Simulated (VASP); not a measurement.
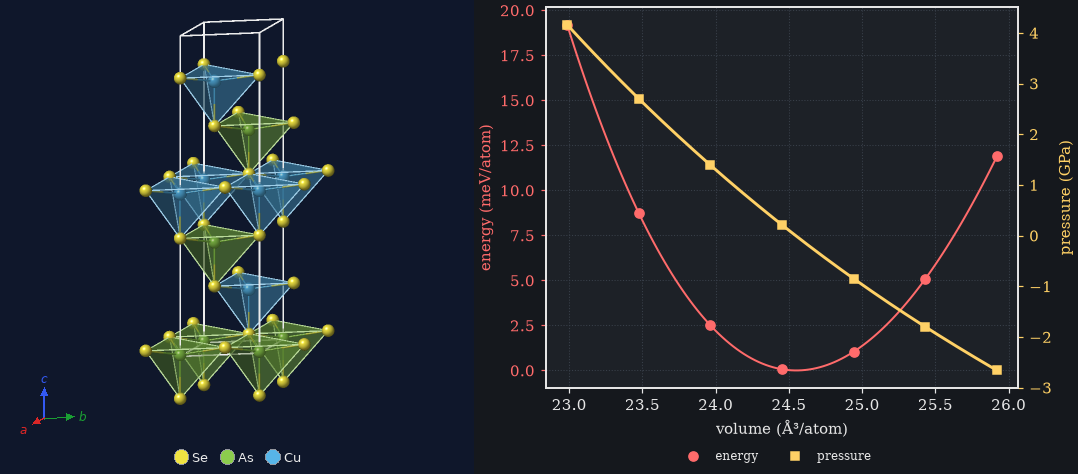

Caption: Energy and pressure against volume for CuAsSe₂, space group R3m (No. 160). The conventional cell is drawn beside the plot.

A third-order Birch–Murnaghan fit gives V0 = 24.55 Å³/atom, B0 = 54.9 GPa and B′ = 4.3. The energy is 19.20 meV/atom at volume 22.99 Å³/atom and 11.90 meV/atom at 25.92 Å³/atom; the lowest computed point is at volume 24.45 Å³/atom (0.07 meV/atom), in a single well. The pressure falls from 4.16 GPa at volume 22.99 Å³/atom to −2.66 GPa at 25.92 Å³/atom, and changes sign near 24.55 Å³/atom.

Method: plane-wave DFT, no spin polarisation; energies at scaled volumes of the given cell, shape and fractions fixed, counted from the fit's minimum, third-order Birch-Murnaghan fit (VASP 6.6.1). Level: PBE.

k mesh 7×7×7; occupations Fermi–Dirac; smearing width 0.05 eV; potentials VASP PAW PBE potentials, recommended; wave cutoff 520 eV.

Cell as given: a = 6.382 Å, b = 6.382 Å, c = 6.382 Å, α = 40.24°, β = 40.24°, γ = 40.24°; 4 atoms.

Caveats: shape and atomic fractions are frozen while scaling, which makes layered, chain and framework solids too stiff.

Wall times with 4 atoms in the input: PBE equation of state (7 runs), 3.6 to 31 min each; PBE single point, 6.5 min. They ran on one MPI rank of Intel Xeon Platinum 8488C (Sapphire Rapids). Launch command: `mpirun -np 1 vasp_std > vasp.out`. Each time covers all that its run computed. The hosts were shared with other jobs, which can slow a run.
